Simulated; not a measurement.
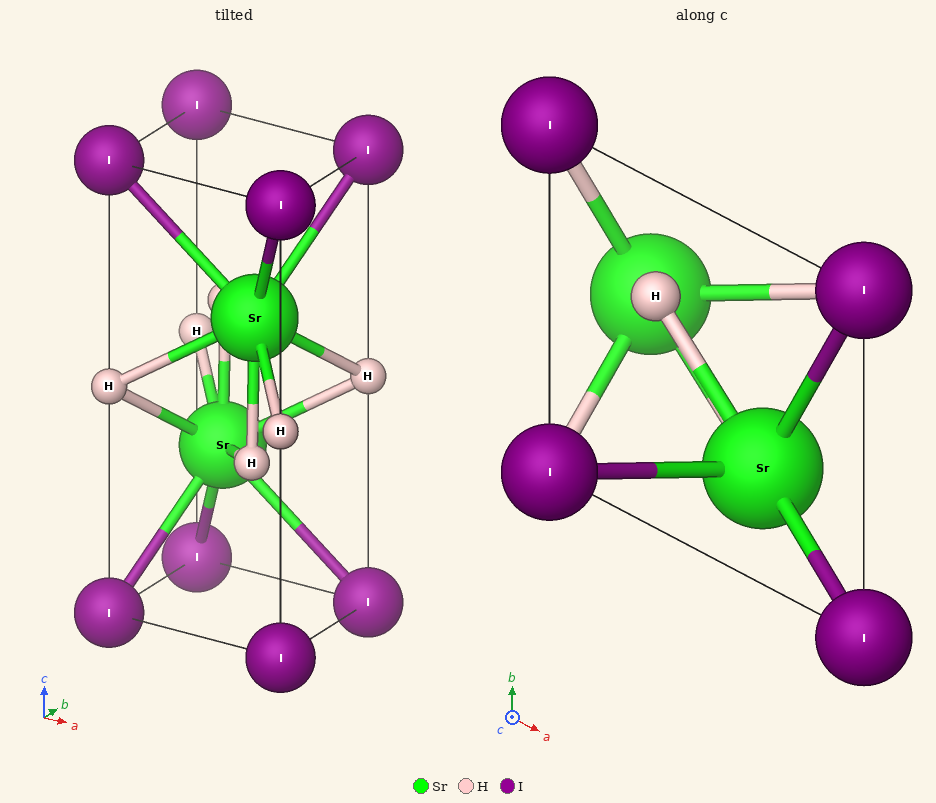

The structure above is drawn in ball-and-stick style and viewed slightly off an axis and along the c axis. Atoms at the boundary of the unit cell (the box) are drawn once for each face, edge or corner they touch.

Sr2H3I, a = 4.238 Å, b = 4.141 Å, c = 7.674 Å, α = 90.00°, β = 90.00°, γ = 117.74°. The initial geometry was a structure listed in the Materials Project. The cell was then strained or its atoms displaced on purpose. It was the input of a calculation with the program.

This one geometry was computed with an electronic-structure code (DFT, plane waves, PAW) at three levels of theory: HSE06, r2SCAN and PBE. It was relaxed with r2SCAN and then strained.

How does the band gap change with the level of theory?

Answer. PBE: a gap of 2.07 eV, indirect; r2SCAN: a gap of 2.60 eV, indirect; HSE06: a gap of 2.95 eV, indirect.

Collect the results in a table.

Answer.
| level | cutoff (eV) | k-mesh of the run's cell | gap (eV) | pressure (GPa) |
| --- | --- | --- | --- | --- |
| HSE06 | 420 | 6×6×2 | 2.95 | 0.1 |
| r2SCAN | 500 | 12×12×4 | 2.60 | 0.1 |
| PBE | 420 | 12×12×4 | 2.07 | 0.4 |

Gaps are taken on the k-mesh, the band path or extra points of each run.

Wall time of the runs with 6 atoms in the input: PBE single point, 17 s; r2SCAN single point, 38 s; HSE06 single point, 82 s. They ran on 4 threads of Arm Neoverse V1. The times give a sense of scale, and aren't a controlled comparison. The hosts were shared, so the times are rough. The program was a development build.
